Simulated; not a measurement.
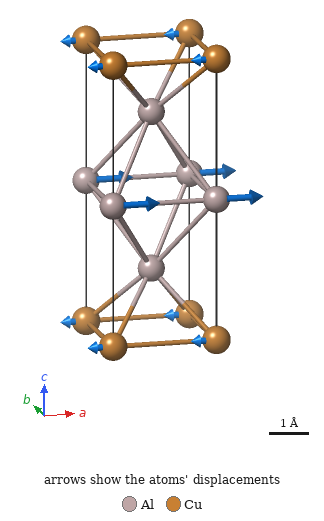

The lowest optical mode of a crystal of Al3Cu, space group P4/mmm (No. 123), at the zone centre. The blue arrows are the displacements of the atoms (eigenvector over the root of the mass), of arbitrary overall length and sign. A ball-and-stick model of the cell of the calculation, seen slightly off an axis.

Theory: DFT PBEsol, scalar-relativistic, plane waves, PAW.

The input:
```yaml
crystal:
  lattice:
    - [2.7859707303, 0.0, 0.0]
    - [0.0, 2.7859707303, 0.0]
    - [0.0, 0.0, 7.5697807182]
  atoms:
    - { symbol: Al, position: [0.0, 0.0, 0.5] }
    - { symbol: Al, position: [0.5, 0.5, 0.2213906882] }
    - { symbol: Al, position: [0.5, 0.5, 0.7786093118] }
    - { symbol: Cu, position: [0.0, 0.0, 0.0] }
basis:
  ecutwfc: 420
kpoints:
  mp_grid: { grid: [16, 16, 6] }
hamiltonian:
  xc: pbesol
scf:
  occupations: { method: fermi_dirac, width: 0.15 }
output:
  eigenvalues: true
phonons:
  method: dfpt
  eigenvectors: true
  qmesh: [4, 4, 1]
  temperatures: { t_max: 1000, t_step: 100 }
  qpath:
    path:
      - [[0.0, 0.0, 0.0], [0.0, 0.5, 0.0], [0.5, 0.5, 0.0], [0.0, 0.0, 0.0], [0.0, 0.0, 0.5], [0.0, 0.5, 0.5], [0.5, 0.5, 0.5], [0.0, 0.0, 0.5]]
      - [[0.0, 0.5, 0.0], [0.0, 0.5, 0.5]]
      - [[0.5, 0.5, 0.0], [0.5, 0.5, 0.5]]
    npoints: 8
```

Run as
```bash
dft run input.yaml --threads 2 --pin off --max-ram 6144MiB --backend cpu --events-out ev --progress --plain --runs-dir out
```

The frequencies depend somewhat on the k-mesh and the smearing.

Is this crystal at a minimum with respect to the drawn distortion?

Yes: this softest mode has a real frequency, and so have all others here. That speaks for this wave vector alone: the rest of the zone isn't judged here. This is the E_u mode (doubly degenerate; one member of the set is drawn) at 2.91 THz, the lowest optical level, infrared-active by symmetry. The Al (2h) atoms hardly move; the Al (1b) sublattice moves against the Cu sublattice, along a; the kinetic energy is shared as Al 72 %, Cu 28 %. In this calculation the crystal has no gap, so free carriers would screen its infrared response.

The PBEsol phonon run behind this took 18 min of wall time on 2 threads of Arm Neoverse V1, with a peak memory of 3 GiB. The host was shared, so the time is rough. The program was a development build.
